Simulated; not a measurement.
**MoS₂: density, localisation and related maps**

```xyz
12
Lattice="2.9507 0.0000 0.0000 -1.4753 2.5554 0.0000 0.0000 0.0000 21.3557" Properties=species:S:1:pos:R:3 pbc="T T T"
Mo    0.0000    1.7036    2.6695
Mo    0.0000    1.7036   13.3473
Mo    1.4754    0.8518    8.0084
Mo    1.4754    0.8518   18.6863
S     1.4754    0.8518    1.0973
S     1.4754    0.8518   11.7751
S     0.0000    1.7036    6.4362
S     0.0000    1.7036   17.1143
S     1.4754    0.8518    4.2415
S     1.4754    0.8518   14.9195
S     0.0000    1.7036    9.5806
S     0.0000    1.7036   20.2585
```

Space group P6₃/mmc (the run itself found P-3m1); a cell that goes back to a database of computed crystals (as listed there, or changed since), not necessarily the ambient phase; computed pressure about 30 GPa in this cell.

All numbers below come from an electronic-structure code, Kohn-Sham DFT of a periodic cell, LDA, built-in PAW.

In a PAW calculation such maps are meaningful between the atoms, not at the nuclei.

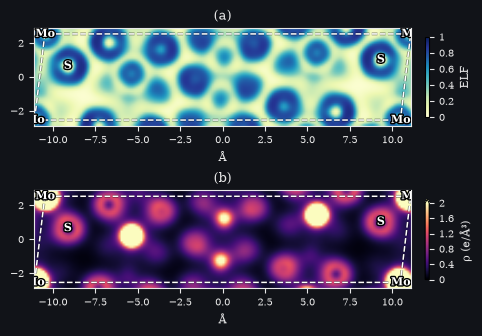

Figure 1. (a) ELF; (b) valence pseudo-density on the (111) plane of the calculation cell.

Q: Read the bonding off the picture.

A: The section cuts through Mo and S sites.
Atoms just off the plane (Mo, 0.4 Å away and S, 0.3 Å away) can leave unmarked features too.
Mo–S (2.32 Å): ρ is about 0.7 e/Å³ halfway; the ELF peaks at about 0.80 in the valence shell of S, 0.8 Å from its nucleus, and is about 0.45 at the midpoint.
Between the atoms the lowest density in this plane is 0.05 e/Å³.
The features right at Mo lie inside the PAW spheres, where the map follows smoothed inner orbitals and isn't to be read closely.

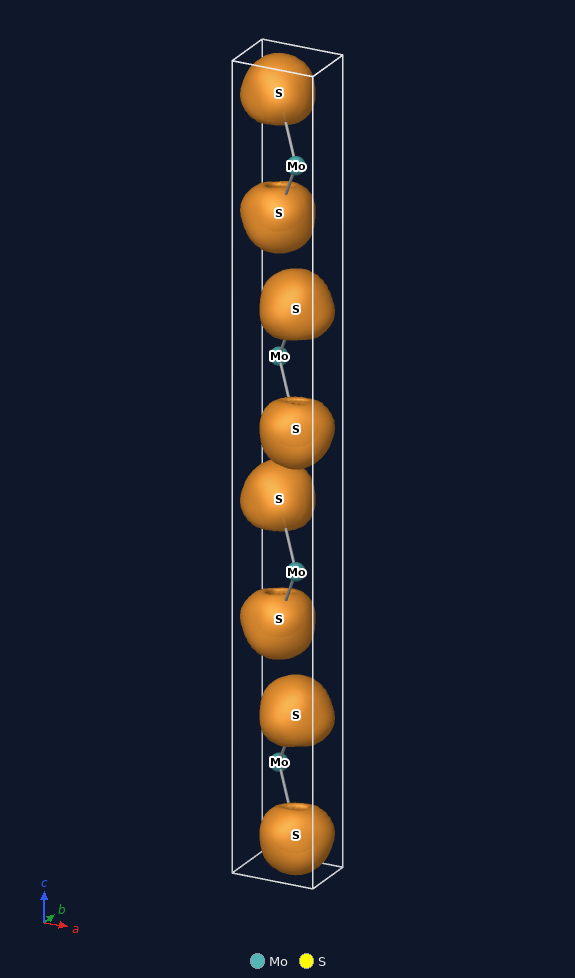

Figure 2. Isosurface of the electron localisation function at 0.75 (orange), seen slightly off an axis. Only the valence region is drawn (cores and ρ < 0.01 e/Å³ removed). Sticks mark near contacts.

Q: Describe the localisation domains.

A: At this value the surface marks out eight regions wrapped around S (the valence shell of each), counted in one cell of 12 atoms. Any copies at cell faces, edges or corners count once.

Q: Does the calculation make it a metal, or give it a gap?

A: It has no gap at the Fermi level in this calculation; for some compounds with open d or f shells that is a failure of the functional, or of the magnetic order tried, and not a property.

Run time: a run of the LDA cell relaxation behind this (12 atoms in its input) took 76 s of wall time on 4 threads of Arm Neoverse V2, with a peak memory of 0.81 GiB. Command: `dft run input.yaml --threads 4 --pin off --max-ram 11264MiB --backend cpu --events-out ev --progress --plain --runs-dir out`. The host was shared, and the program was a development build.
